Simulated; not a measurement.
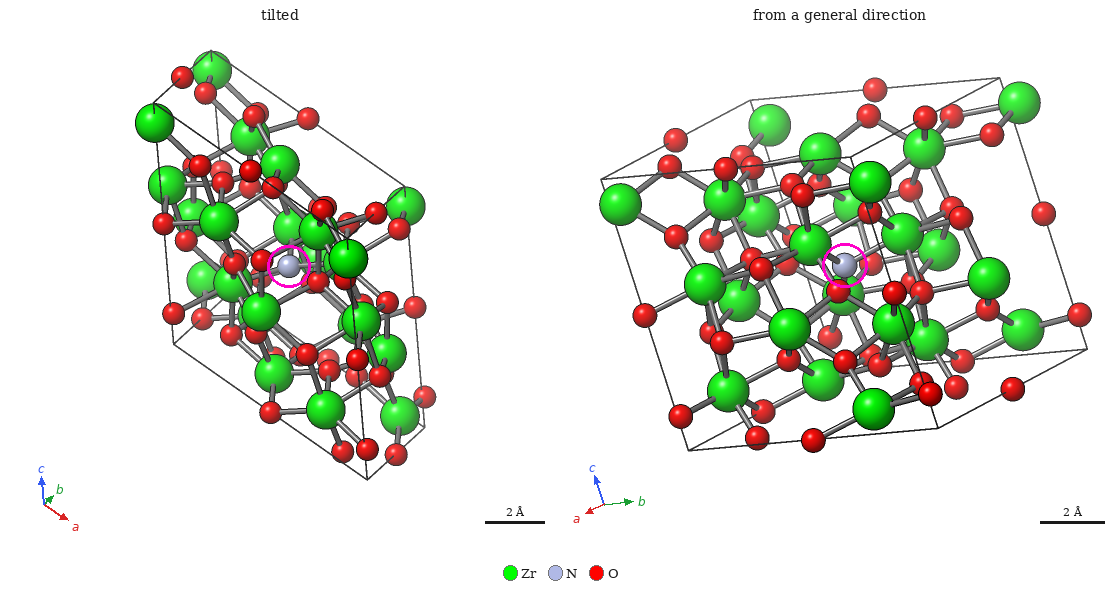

We look at a ball-and-stick model of the crystal slightly off an axis and from a general direction. The lines enclose the supercell; boundary atoms appear with their images. The host is ZrO$_{2}$, in a cell of 48 sites, and the cell carries a charge of -1. A ring marks the defect's site.

Question: Identify the point defect.

Answer: Nitrogen on an oxygen site (a substitutional impurity). It is bonded to three Zr at about 2.0 to 2.1 Å. Some metal-metal contacts may not be counted.

The atoms were relaxed in the host's cell with DFT PBEsol, scalar-relativistic, plane waves, PAW.

Cost: a run of the PBEsol relaxation behind this (48 atoms in its input) took 2.6 min of wall time on 4 threads of Arm Neoverse V2, with a peak memory of 2.7 GiB. The machine was shared, so the time is rough. The program was a development build.
